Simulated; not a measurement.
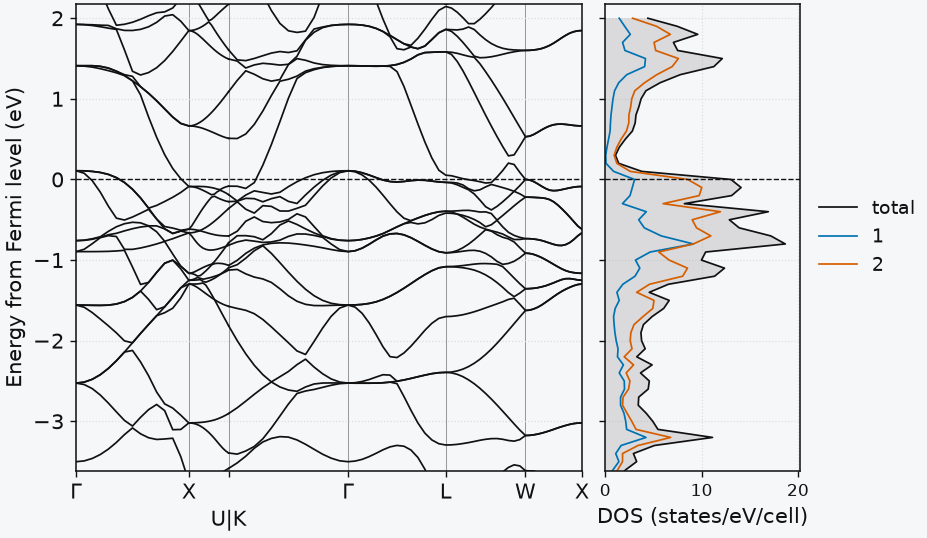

Band structure and density of states. Energies are counted from the Fermi level. The partial curves are projected on Löwdin-orthogonalised atomic shells.

System: TaV2, space group Fd-3m, 6 atoms in the cell.

Computed with an electronic-structure code: DFT PBEsol, scalar-relativistic, plane waves, PAW, no spin polarisation, 8×8×8 k mesh, 420 eV cutoff, Gaussian smearing of 0.1 eV.

**The numbered curves are projections. Which is which? The candidates: Ta, V.**

1 is Ta; 2 is V.

**Metal, semiconductor or insulator?**

A metal: 4 bands cross the Fermi level along this path.

The run has no spin polarisation, so a magnetic state may lie lower. The cell is at −7 GPa in this functional. Spin-orbit coupling is left out, which matters for Ta.

The PBEsol single point behind this (6 atoms in its input) took 53 s of wall time on one thread (processor not recorded). The program was a development build.
